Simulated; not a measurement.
Ti8C8O (cell with a defect)

```yaml
crystal:
  lattice:
    - [0.00000, 4.33278, -4.33278]
    - [-4.33278, 0.00000, -4.33278]
    - [-4.33278, 4.33278, 0.00000]
  atoms:
    - { symbol: Ti, position: [0.99764, 0.49617, 0.99738] }
    - { symbol: Ti, position: [0.50925, 0.49618, 0.99738] }
    - { symbol: Ti, position: [0.99763, 0.00782, 0.99737] }
    - { symbol: Ti, position: [0.50143, 0.99997, 0.99762] }
    - { symbol: Ti, position: [0.99764, 0.49617, 0.50900] }
    - { symbol: Ti, position: [0.50143, 0.49642, 0.50117] }
    - { symbol: Ti, position: [0.99789, 0.99997, 0.50117] }
    - { symbol: Ti, position: [0.50143, 0.99997, 0.50117] }
    - { symbol: C, position: [0.70826, 0.76317, 0.26438] }
    - { symbol: C, position: [0.26464, 0.76317, 0.26438] }
    - { symbol: C, position: [0.75301, 0.25155, 0.24288] }
    - { symbol: C, position: [0.26464, 0.20681, 0.26437] }
    - { symbol: C, position: [0.75301, 0.74168, 0.75275] }
    - { symbol: C, position: [0.26464, 0.76317, 0.70800] }
    - { symbol: C, position: [0.75301, 0.25155, 0.75275] }
    - { symbol: C, position: [0.24314, 0.25154, 0.75275] }
    - { symbol: O, position: [0.12553, 0.62411, 0.12528] }
```

Computed without spin polarisation.

Theory: DFT PBE, scalar-relativistic, plane waves, PAW.

Core electrons are frozen (PAW), and the valence fields are smoothed inside the atomic spheres.

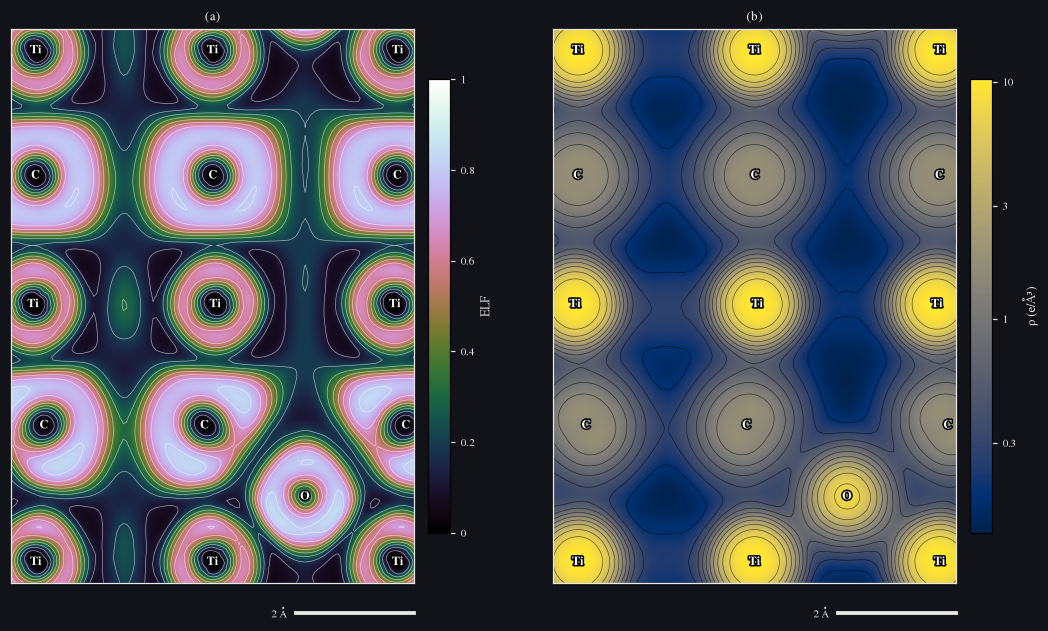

Figure 1. (a) ELF; (b) valence charge density (pseudo) on the (101̄) plane of the calculation cell.

Interpret the plot.

Answer.
- Atoms in the plane: Ti, C and O.
- Ti–O (1.92 Å): ρ at the midpoint is about 0.77 e/Å³; the ELF peaks at about 0.85 in the valence shell of O, 0.6 Å from its nucleus, and is about 0.20 at the midpoint: no shared electron pair shows on this line.
- Ti–C (2.06 Å): ρ at the midpoint is about 0.62 e/Å³; the ELF peaks at about 0.80 in the valence shell of C, 0.6 Å from its nucleus, and is about 0.25 at the midpoint.
- Ti–C (2.12 Å): the density is about 0.56 e/Å³ at the midpoint; the ELF peaks at about 0.80 in the valence shell of C, 0.7 Å from its nucleus, and is about 0.30 at the midpoint.
- Ti–C (2.18 Å): ρ is about 0.49 e/Å³ halfway; the ELF peaks at about 0.80 in the valence shell of C, 0.7 Å from its nucleus, and is about 0.25 at the midpoint.
- Ti–C (2.32 Å): ρ at the midpoint is about 0.38 e/Å³; the ELF peaks at about 0.80 in the valence shell of C, 0.7 Å from its nucleus, and is about 0.25 at the midpoint.
- Between the atoms the lowest density in this plane is 0.13 e/Å³.
- The features right at Ti lie inside the PAW spheres, where the map follows smoothed inner orbitals and isn't to be read closely.

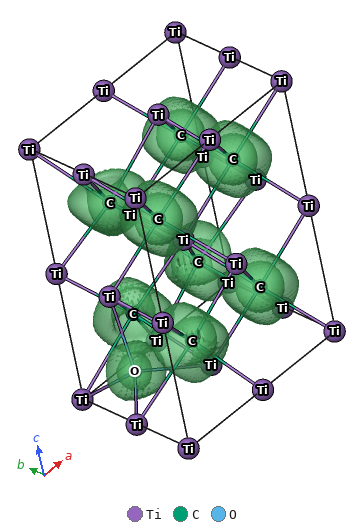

Figure 2. Isosurface of the ELF at 0.75 (green), seen slightly off an axis. Core shells and regions of very low density are left out. Sticks mark near contacts.

What do the ELF domains correspond to?

Answer. The surface consists of eight regions wrapped around C (the valence shell of each) and one region wrapped around O (its valence shell), counted in one cell of 17 atoms. Any copies at cell faces, edges or corners count once.

Metal or insulator at this level of theory?

Answer. It has no gap at the Fermi level in this calculation.

A run of the PBE relaxation behind this (17 atoms in its input) took 89 s on 4 threads of Intel Xeon Platinum 8488C (Sapphire Rapids), with a peak memory of 1.1 GiB. Launch command: `dft run input.yaml --threads 4 --pin off --max-ram 8192MiB --backend cpu --events-out ev --progress --plain --runs-dir out`. The host was shared, so the time is rough. The program was a development build.
